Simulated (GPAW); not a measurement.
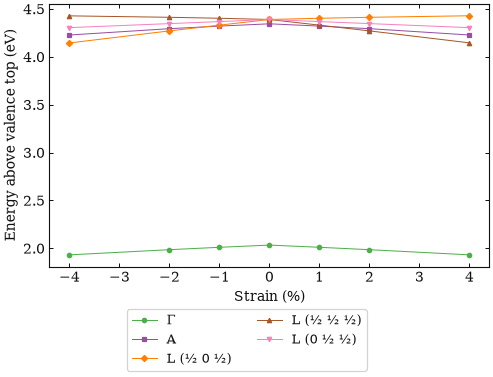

Lowest conduction level at each named k point, counted from the valence-band top at Γ.

System: wurtzite GaN, space group P6_3mc (No. 186), 4 atoms in the cell; unstrained, a = 3.180 Å, c = 5.166 Å (hexagonal axes). The cell is sheared in the xy plane (tensor component εxy = 0.5 times the value listed). The atoms keep their fractional positions. Points keep the names of the unstrained cell; those that the strain makes unlike carry their reduced coordinates. Level of theory: PBEsol, PAW data sets generated in the run's folder for this functional, no spin polarisation, no spin-orbit coupling, 6×6×4 k mesh, 800 eV cutoff, Fermi-Dirac smearing of 0.05 eV; code GPAW 26.7.0.

### How does the strain split the L points of the conduction band?

Unstrained, the L points are equivalent. At −4 % the lowest conduction level is 4.15 eV at L (½ 0 ½), 4.31 eV at L (0 ½ ½) and 4.43 eV at L (½ ½ ½) above the valence top, a splitting of 0.28 eV, or 71 meV for each 1 % of strain on average.

### Which of these conduction levels is lowest, and does that change?

The lowest is the one at Γ, over the whole range, so among these points the gap stays direct.

The values:
```csv
strain,Γ (eV),A (eV),L (½ 0 ½) (eV),L (½ ½ ½) (eV),L (0 ½ ½) (eV)
−4 %,1.93,4.23,4.15,4.43,4.31
−2 %,1.99,4.29,4.27,4.41,4.35
−1 %,2.01,4.32,4.33,4.40,4.37
0 %,2.03,4.35,4.39,4.39,4.39
+1 %,2.01,4.32,4.40,4.33,4.37
+2 %,1.99,4.29,4.41,4.27,4.35
+4 %,1.93,4.23,4.43,4.15,4.30
```

LDA, GGA and most meta-GGA functionals understate gaps. The potentials hold the d shell of Ga in the core, which widens gaps.

Run times: 7 timed runs behind this (PBEsol band structure; inputs of 4 atoms) took 64 s to 1.8 min of wall time each (median 1.7 min), on one thread of Arm Neoverse V1. The hosts were shared with other jobs.
